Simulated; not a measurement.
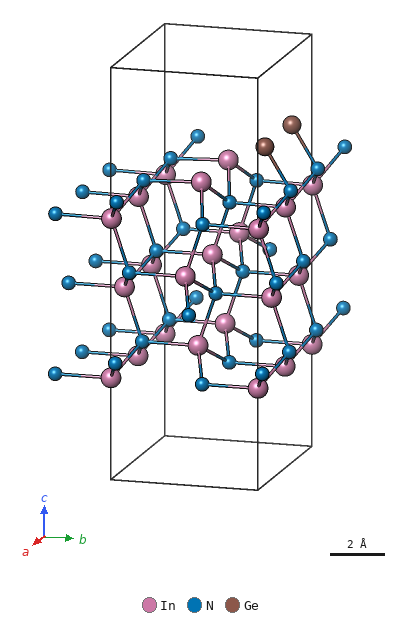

The input geometry (ball-and-stick view of the 2 × 1 repeat of the cell, with the vacuum cut short, seen slightly off an axis; bonded neighbours outside the cell are drawn too).

**Single-point calculation, with input and output: In6GeN6 (part 1 of 2)**

The run: single-point calculation of In6GeN6 (slab, 13 atoms in the cell). Method and program: DFT, r2SCAN, plane waves, PAW, spin-polarised.

The structure derives from an entry of the Crystallography Open Database. Figures and captions count atoms from 1; the log counts them from 0 in places.

Output
```
Engine: dft, aarch64-unknown-linux-gnu
Pseudopotentials: kind: paw
Pseudopotential: In, paw, valence charge 13, recommended cutoff 500 eV (meta_gga), In.paw
Pseudopotential: N, paw, valence charge 5, recommended cutoff 500 eV (meta_gga), N.paw
Pseudopotential: Ge, paw, valence charge 14, recommended cutoff 500 eV (meta_gga), Ge.paw
Functional definition: r2SCAN
  parameter k0 = 0.174
  parameter k1 = 0.065
  parameter a1 = 4.9479
  exchange = r2scan_x(k0 = k0, k1 = k1, a1 = a1)
  correlation = r2scan_c
Crystal: 13 atoms, lattice volume = 531.187 Å³
Basis set: ecut = 500 eV, 13555 PW (Γ), exchange–correlation on 108×180×768 points (64 copies of the dense FFT grid, shifted against one another)
Bands: 75, of which v1, the nominal top of the filled ones, is band 61 counted from 1 (60 counted from 0)
Symmetry: 1 space group operations
k-points: 20 of 40 (time reversal used)
Non-local potential: In, projectors of the file, l = 0: 2, l = 1: 2, l = 2: 2, l = 3: 2
Non-local potential: N, projectors of the file, l = 0: 2, l = 1: 2, l = 2: 1
Non-local potential: Ge, projectors of the file, l = 0: 2, l = 1: 2, l = 2: 3, l = 3: 1
PAW form: soft (Blöchl's): semilocal exchange-correlation on the pseudo side does not see the compensation charge
PAW frozen core: In, regenerated for the run's functional (the file was generated under x = pbe(κ = 0.804, μ = 0.2195149727645171), c = pbe(β = 0.06672455060314922))
PAW frozen core: N, regenerated for the run's functional (the file was generated under x = pbe(κ = 0.804, μ = 0.2195149727645171), c = pbe(β = 0.06672455060314922))
PAW frozen core: Ge, regenerated for the run's functional (the file was generated under x = pbe(κ = 0.804, μ = 0.2195149727645171), c = pbe(β = 0.06672455060314922))
PAW one-centre angular grid: In, 590 points (default); XC on 289 of its mesh's 2783 points in the sphere
PAW one-centre angular grid: N, 302 points (default); XC on 160 Gauss nodes
PAW one-centre angular grid: Ge, 590 points (default); XC on 160 Gauss nodes
Initial density: superposition of atomic densities (neutral atoms: chi_scale 0, normalization atom)
Starting moments: Σ|m| = 2 μB on 1 of 13 sites
Initial wavefunctions: pseudopotential atomic-orbital guess
Functional: x = r2scan, c = r2scan; τ floored in thin density (d = 2e-4 eV/Å³)
SCF iter   1: F=—  HF=-40292.522031 eV  |F-HF|=—  |Δ(HF+E_count)|=         —  Δρ=5.83e-2 (↑5.83e-2 ↓5.83e-2)  dr2=6.73e1  dr2_τ=1.05e0  dr2_m=7.70e0  M=0.401 μB ∫|m|=0.449 μB  β_m=0.30  ethr=3.10e-3  p=0.000 e·Å  D=2.31e-7 V/Å  ΔV_dip=-0.00 eV  dr2_dipole=3.95e0  V_vac-E_F(+/−)=6.52/6.52 eV  ⟨swp⟩=7.0  Hψ=13322  notcnv=0
efield: sawtooth ramp at fractional position 0.9738 (placed from the atoms, in the widest stretch of the axis that holds none; the zero of the levels goes with the place), width 0.0400; the density the first Hamiltonian is built on has a dipole p = 0.000 e·Å; the dipole correction subtracts the counter field D = 2.31e-7 V/Å, which shifts the + side's vacuum level by -0.00 eV against the − side's; the planar-averaged density in the ramp window peaks in size at 4.7e-7 e/Å³
preconditioner: auto → LDOS  [metal: Δε(μ)=0.025 eV  Ē_g=15.830 eV  σ=0.050 eV  W_gap=0.28  n_scr=76 (ndim 8)  ℏωp=17.8 eV  f_vac=0.545  D(μ)=2.51/eV (n_scr^D=6)]
spin=Collinear: LDOS preconditioning applied to the charge; magnetization (m = ρ↑ − ρ↓) channel mixes plain (no charge-response kernel on spin).
SCF iter   2: F=—  HF=-40281.326786 eV  |F-HF|=—  |Δ(HF+E_count)|=    1.12e1  Δρ=3.70e-2 (↑3.55e-2 ↓3.70e-2)  dr2=5.94e1  dr2_τ=5.84e-1  dr2_m=3.85e0  M=0.113 μB ∫|m|=0.233 μB  β_m=0.30  ethr=3.10e-3  p=0.157 e·Å  D=5.35e-2 V/Å  ΔV_dip=-1.40 eV  dr2_dipole=2.24e1  V_vac-E_F(+/−)=4.50/5.90 eV  ⟨swp⟩=4.6  Hψ=6962  notcnv=0  defer=310  κ⁻¹=1.0e0(r=1)
SCF iter   3: F=—  HF=-40281.472096 eV  |F-HF|=—  |Δ(HF+E_count)|=   1.45e-1  Δρ=2.62e-2 (↑2.61e-2 ↓2.62e-2)  dr2=1.16e1  dr2_τ=1.74e-1  dr2_m=1.88e0  M=0.496 μB ∫|m|=0.516 μB  β_m=0.30  ethr=3.10e-3  p=0.065 e·Å  D=2.23e-2 V/Å  ΔV_dip=-0.58 eV  dr2_dipole=2.09e-1  V_vac-E_F(+/−)=5.71/6.29 eV  ⟨swp⟩=3.0  Hψ=5960  notcnv=0  defer=304  κ⁻¹=2.0e-2(r=2)
SCF iter   4: F=—  HF=-40279.686645 eV  |F-HF|=—  |Δ(HF+E_count)|=    1.79e0  Δρ=1.63e-2 (↑1.57e-2 ↓1.63e-2)  dr2=1.80e0  dr2_τ=9.45e-2  dr2_m=9.56e-1  M=0.382 μB ∫|m|=0.403 μB  β_m=0.30  ethr=3.10e-3  p=0.026 e·Å  D=8.75e-3 V/Å  ΔV_dip=-0.23 eV  dr2_dipole=3.30e-1  V_vac-E_F(+/−)=5.16/5.39 eV  ⟨swp⟩=3.0  Hψ=5822  notcnv=0  defer=356  κ⁻¹=1.9e-3(r=3)
SCF iter   5: F=—  HF=-40279.716465 eV  |F-HF|=—  |Δ(HF+E_count)|=   2.98e-2  Δρ=1.06e-2 (↑1.03e-2 ↓1.06e-2)  dr2=2.65e-1  dr2_τ=5.32e-3  dr2_m=4.75e-1  M=0.409 μB ∫|m|=0.444 μB  β_m=0.30  ethr=1.47e-3  p=-0.011 e·Å  D=-3.64e-3 V/Å  ΔV_dip=0.10 eV  dr2_dipole=8.81e-3  V_vac-E_F(+/−)=5.11/5.01 eV  ⟨swp⟩=2.3  Hψ=3666  notcnv=0  defer=352  κ⁻¹=5.7e-4(r=4)
SCF iter   6: F=—  HF=-40279.758740 eV  |F-HF|=—  |Δ(HF+E_count)|=   4.23e-2  Δρ=7.24e-3 (↑7.06e-3 ↓7.24e-3)  dr2=4.57e-2  dr2_τ=8.45e-4  dr2_m=2.38e-1  M=0.475 μB ∫|m|=0.494 μB  β_m=0.30  ethr=2.17e-4  p=-0.057 e·Å  D=-1.93e-2 V/Å  ΔV_dip=0.51 eV  dr2_dipole=8.34e-3  V_vac-E_F(+/−)=4.97/4.47 eV  ⟨swp⟩=3.4  Hψ=3710  notcnv=0  defer=352  κ⁻¹=1.7e-4(r=5)
SCF iter   7: F=—  HF=-40279.789159 eV  |F-HF|=—  |Δ(HF+E_count)|=   3.04e-2  Δρ=5.03e-3 (↑4.99e-3 ↓5.03e-3)  dr2=1.54e-2  dr2_τ=2.03e-4  dr2_m=1.19e-1  M=0.505 μB ∫|m|=0.529 μB  β_m=1.20  ethr=3.75e-5  p=-0.056 e·Å  D=-1.92e-2 V/Å  ΔV_dip=0.50 eV  dr2_dipole=5.36e-3  V_vac-E_F(+/−)=4.93/4.42 eV  ⟨swp⟩=2.6  Hψ=4553  notcnv=0  defer=326
Mixer restart at iter 7: flushing history
spin-set hold released at iteration 7 (site moments contracting): the magnetisation degrees of freedom join the quasi-Newton model from the next iteration; the mixer history was flushed
SCF iter   8: F=—  HF=-40279.733956 eV  |F-HF|=—  |Δ(HF+E_count)|=   5.52e-2  Δρ=1.30e-3 (↑1.14e-3 ↓1.30e-3)  dr2=4.23e-2  dr2_τ=1.17e-4  dr2_m=5.65e-3  M=0.614 μB ∫|m|=0.651 μB  β_m=1.20  ethr=1.26e-5  p=-0.052 e·Å  D=-1.78e-2 V/Å  ΔV_dip=0.46 eV  dr2_dipole=2.46e-2  V_vac-E_F(+/−)=4.87/4.40 eV  ⟨swp⟩=3.0  Hψ=5763  notcnv=0  defer=326  κ⁻¹=1.0e0(r=1)
SCF iter   9: F=—  HF=-40279.791088 eV  |F-HF|=—  |Δ(HF+E_count)|=   5.71e-2  Δρ=7.56e-4 (↑5.46e-4 ↓7.56e-4)  dr2=7.06e-2  dr2_τ=6.69e-5  dr2_m=6.18e-4  M=0.659 μB ∫|m|=0.705 μB  β_m=0.65  ethr=1.26e-5  p=-0.049 e·Å  D=-1.68e-2 V/Å  ΔV_dip=0.44 eV  dr2_dipole=4.17e-2  V_vac-E_F(+/−)=4.83/4.39 eV  ⟨swp⟩=2.0  Hψ=3522  notcnv=0  defer=326  κ⁻¹=4.9e-2(r=2)
SCF iter  10: F=—  HF=-40279.748684 eV  |F-HF|=—  |Δ(HF+E_count)|=   4.24e-2  Δρ=1.04e-3 (↑7.95e-4 ↓1.04e-3)  dr2=2.50e-2  dr2_τ=9.62e-5  dr2_m=2.39e-3  M=0.559 μB ∫|m|=0.587 μB  β_m=0.38  ethr=1.26e-5  p=-0.057 e·Å  D=-1.93e-2 V/Å  ΔV_dip=0.51 eV  dr2_dipole=1.35e-2  V_vac-E_F(+/−)=4.91/4.41 eV  ⟨swp⟩=2.1  Hψ=5177  notcnv=0  defer=326  κ⁻¹=3.2e-4(r=3)
SCF iter  11: F=—  HF=-40279.751698 eV  |F-HF|=—  |Δ(HF+E_count)|=   3.01e-3  Δρ=1.16e-3 (↑9.03e-4 ↓1.16e-3)  dr2=3.36e-2  dr2_τ=8.89e-5  dr2_m=3.64e-3  M=0.495 μB ∫|m|=0.522 μB  β_m=1.20  ethr=1.26e-5  p=-0.062 e·Å  D=-2.10e-2 V/Å  ΔV_dip=0.55 eV  dr2_dipole=1.89e-2  V_vac-E_F(+/−)=4.94/4.39 eV  ⟨swp⟩=2.0  Hψ=4197  notcnv=0  defer=326  κ⁻¹=2.0e-4(r=4)
SCF iter  12: F=—  HF=-40279.786915 eV  |F-HF|=—  |Δ(HF+E_count)|=   3.52e-2  Δρ=9.59e-4 (↑9.59e-4 ↓5.63e-4)  dr2=1.27e-1  dr2_τ=1.01e-4  dr2_m=7.91e-4  M=0.699 μB ∫|m|=0.774 μB  β_m=1.20  ethr=1.26e-5  p=-0.046 e·Å  D=-1.58e-2 V/Å  ΔV_dip=0.41 eV  dr2_dipole=7.43e-2  V_vac-E_F(+/−)=4.75/4.34 eV  ⟨swp⟩=3.0  Hψ=6482  notcnv=0  defer=326  κ⁻¹=1.8e-4(r=5)
SCF iter  13: F=—  HF=-40279.789248 eV  |F-HF|=—  |Δ(HF+E_count)|=   2.33e-3  Δρ=9.49e-4 (↑9.49e-4 ↓5.55e-4)  dr2=1.24e-1  dr2_τ=9.96e-5  dr2_m=7.75e-4  M=0.699 μB ∫|m|=0.773 μB  β_m=1.20  ethr=1.26e-5  p=-0.046 e·Å  D=-1.55e-2 V/Å  ΔV_dip=0.41 eV  dr2_dipole=7.18e-2  V_vac-E_F(+/−)=4.75/4.34 eV  ⟨swp⟩=1.0  Hψ=3185  notcnv=0  defer=326  κ⁻¹=9.6e-5(r=6)
SCF iter  14: F=—  HF=-40279.791727 eV  |F-HF|=—  |Δ(HF+E_count)|=   2.48e-3  Δρ=7.59e-4 (↑7.59e-4 ↓5.04e-4)  dr2=7.55e-2  dr2_τ=5.96e-5  dr2_m=4.00e-4  M=0.689 μB ∫|m|=0.760 μB  β_m=1.20  ethr=1.26e-5  p=-0.039 e·Å  D=-1.31e-2 V/Å  ΔV_dip=0.34 eV  dr2_dipole=4.29e-2  V_vac-E_F(+/−)=4.75/4.40 eV  ⟨swp⟩=1.9  Hψ=2922  notcnv=0  defer=326  κ⁻¹=6.2e-5(r=7)
SCF iter  15: F=—  HF=-40279.815839 eV  |F-HF|=—  |Δ(HF+E_count)|=   2.41e-2  Δρ=4.57e-4 (↑4.57e-4 ↓3.42e-4)  dr2=4.97e-3  dr2_τ=2.89e-5  dr2_m=2.52e-4  M=0.534 μB ∫|m|=0.605 μB  β_m=1.20  ethr=1.26e-5  p=-0.026 e·Å  D=-8.98e-3 V/Å  ΔV_dip=0.24 eV  dr2_dipole=1.46e-3  V_vac-E_F(+/−)=4.74/4.51 eV  ⟨swp⟩=2.3  Hψ=5157  notcnv=0  defer=326  κ⁻¹=3.6e-5(r=8)
SCF iter  16: F=—  HF=-40279.826546 eV  |F-HF|=—  |Δ(HF+E_count)|=   1.07e-2  Δρ=3.75e-4 (↑3.75e-4 ↓3.11e-4)  dr2=1.55e-3  dr2_τ=2.25e-5  dr2_m=4.65e-4  M=0.521 μB ∫|m|=0.589 μB  β_m=1.20  ethr=4.07e-6  p=-0.032 e·Å  D=-1.08e-2 V/Å  ΔV_dip=0.28 eV  dr2_dipole=4.76e-4  V_vac-E_F(+/−)=4.76/4.48 eV  ⟨swp⟩=2.2  Hψ=5250  notcnv=0  defer=324  κ⁻¹=8.4e-5(r=8)
SCF iter  17: F=—  HF=-40279.828448 eV  |F-HF|=—  |Δ(HF+E_count)|=   1.90e-3  Δρ=1.80e-4 (↑1.80e-4 ↓1.69e-4)  dr2=2.59e-4  dr2_τ=6.22e-6  dr2_m=9.61e-5  M=0.542 μB ∫|m|=0.612 μB  β_m=1.20  ethr=1.27e-6  p=-0.029 e·Å  D=-1.00e-2 V/Å  ΔV_dip=0.26 eV  dr2_dipole=1.70e-7  V_vac-E_F(+/−)=4.73/4.47 eV  ⟨swp⟩=2.1  Hψ=5073  notcnv=0  defer=324  κ⁻¹=8.4e-5(r=8)
SCF iter  18: F=—  HF=-40279.828799 eV  |F-HF|=—  |Δ(HF+E_count)|=   3.51e-4  Δρ=7.75e-5 (↑7.65e-5 ↓7.75e-5)  dr2=1.26e-4  dr2_τ=1.06e-6  dr2_m=1.35e-5  M=0.553 μB ∫|m|=0.623 μB  β_m=1.20  ethr=2.12e-7  p=-0.027 e·Å  D=-9.11e-3 V/Å  ΔV_dip=0.24 eV  dr2_dipole=3.78e-5  V_vac-E_F(+/−)=4.70/4.47 eV  ⟨swp⟩=3.0  Hψ=5620  notcnv=0  defer=324  κ⁻¹=5.1e-5(r=8)
SCF iter  19: F=—  HF=-40279.828921 eV  |F-HF|=—  |Δ(HF+E_count)|=   1.23e-4  Δρ=6.02e-5 (↑5.69e-5 ↓6.02e-5)  dr2=4.18e-5  dr2_τ=7.97e-7  dr2_m=1.24e-5  M=0.551 μB ∫|m|=0.622 μB  β_m=1.20  ethr=1.04e-7  p=-0.026 e·Å  D=-8.85e-3 V/Å  ΔV_dip=0.23 eV  dr2_dipole=1.07e-5  V_vac-E_F(+/−)=4.70/4.47 eV  ⟨swp⟩=2.0  Hψ=3553  notcnv=0  defer=324  κ⁻¹=2.9e-5(r=8)
SCF iter  20: F=—  HF=-40279.828940 eV  |F-HF|=—  |Δ(HF+E_count)|=   1.90e-5  Δρ=2.67e-5 (↑2.65e-5 ↓2.67e-5)  dr2=7.82e-5  dr2_τ=1.77e-7  dr2_m=1.67e-6  M=0.556 μB ∫|m|=0.627 μB  β_m=1.20  ethr=3.43e-8  p=-0.025 e·Å  D=-8.49e-3 V/Å  ΔV_dip=0.22 eV  dr2_dipole=4.05e-5  V_vac-E_F(+/−)=4.69/4.47 eV  ⟨swp⟩=3.0  Hψ=5760  notcnv=0  defer=324  κ⁻¹=1.3e-5(r=8)
SCF iter  21: F=—  HF=-40279.828939 eV  |F-HF|=—  |Δ(HF+E_count)|=   1.58e-6  Δρ=1.06e-5 (↑1.02e-5 ↓1.06e-5)  dr2=2.43e-6  dr2_τ=1.57e-8  dr2_m=1.19e-7  M=0.553 μB ∫|m|=0.626 μB  β_m=1.20  ethr=3.43e-8  p=-0.024 e·Å  D=-8.24e-3 V/Å  ΔV_dip=0.22 eV  dr2_dipole=2.98e-7  V_vac-E_F(+/−)=4.69/4.47 eV  ⟨swp⟩=2.0  Hψ=3250  notcnv=0  defer=324  κ⁻¹=3.4e-6(r=8)
SCF iter  22: F=—  HF=-40279.828941 eV  |F-HF|=—  |Δ(HF+E_count)|=   2.64e-6  Δρ=5.27e-6 (↑5.27e-6 ↓5.05e-6)  dr2=1.72e-6  dr2_τ=5.37e-9  dr2_m=3.73e-8  M=0.553 μB ∫|m|=0.625 μB  β_m=1.20  ethr=1.99e-9  p=-0.024 e·Å  D=-8.16e-3 V/Å  ΔV_dip=0.21 eV  dr2_dipole=8.58e-7  V_vac-E_F(+/−)=4.68/4.47 eV  ⟨swp⟩=2.2  Hψ=4647  notcnv=0  defer=324  κ⁻¹=8.1e-7(r=8)
SCF iter  23: F=—  HF=-40279.828943 eV  |F-HF|=—  |Δ(HF+E_count)|=   1.81e-6  Δρ=2.22e-6 (↑2.22e-6 ↓2.11e-6)  dr2=7.02e-8  dr2_τ=6.70e-10  dr2_m=1.20e-9  M=0.553 μB ∫|m|=0.625 μB  β_m=1.20  ethr=8.20e-11  p=-0.024 e·Å  D=-8.21e-3 V/Å  ΔV_dip=0.21 eV  dr2_dipole=7.95e-12  V_vac-E_F(+/−)=4.69/4.47 eV  ⟨swp⟩=15.9  Hψ=17660  notcnv=0  κ⁻¹=1.0e-5(r=8)
SCF iter  24: F=—  HF=-40279.828944 eV  |F-HF|=—  |Δ(HF+E_count)|=   5.82e-7  Δρ=1.17e-6 (↑1.12e-6 ↓1.17e-6)  dr2=2.56e-8  dr2_τ=2.15e-10  dr2_m=7.82e-10  M=0.553 μB ∫|m|=0.625 μB  β_m=1.20  ethr=5.76e-11  p=-0.024 e·Å  D=-8.20e-3 V/Å  ΔV_dip=0.21 eV  dr2_dipole=2.50e-9  V_vac-E_F(+/−)=4.69/4.47 eV  ⟨swp⟩=6.4  Hψ=10272  notcnv=0  κ⁻¹=7.1e-6(r=8)
SCF iter  25: F=—  HF=-40279.828944 eV  |F-HF|=—  |Δ(HF+E_count)|=   1.50e-7  Δρ=5.21e-7 (↑4.19e-7 ↓5.21e-7)  dr2=1.27e-8  dr2_τ=3.42e-11  dr2_m=1.75e-10  M=0.553 μB ∫|m|=0.625 μB  β_m=1.20  ethr=2.10e-11  p=-0.024 e·Å  D=-8.20e-3 V/Å  ΔV_dip=0.21 eV  dr2_dipole=4.22e-9  V_vac-E_F(+/−)=4.69/4.47 eV  ⟨swp⟩=7.0  Hψ=10213  notcnv=0  κ⁻¹=4.0e-6(r=8)
SCF iter  26: F=-40279.828944 eV  HF=-40279.828944 eV  |F-HF|=4.95e-10  |Δ(HF+E_count)|=   9.28e-9  Δρ=2.99e-7 (↑2.52e-7 ↓2.99e-7)  dr2=4.40e-9  dr2_τ=9.43e-12  dr2_m=9.36e-11  M=0.553 μB ∫|m|=0.625 μB  ethr=1.04e-11  p=-0.024 e·Å  D=-8.20e-3 V/Å  ΔV_dip=0.21 eV  dr2_dipole=1.36e-9  V_vac-E_F(+/−)=4.69/4.47 eV  ⟨swp⟩=5.4  Hψ=7852  notcnv=0
SCF 1 converged in 26 iterations: F = -40279.828944 eV  dr2 = 4.40e-9
  greatest PAW one-centre occupation: 0.998 electrons in one spin orbital (limit 2), on the Ge atom at site 12 (counted from 0), in its partial waves of l = 2
```

Timing: the run behind this (13 atoms in its input) took 4.2 min (wall time) on 4 threads of Arm Neoverse V1, with a peak memory of 3.1 GiB. The command was `dft run input.yaml --threads 4 --pin off --max-ram 10240MiB --backend cpu --events-out ev --progress --plain --runs-dir out`. The host was shared with other jobs. The program was a development build.
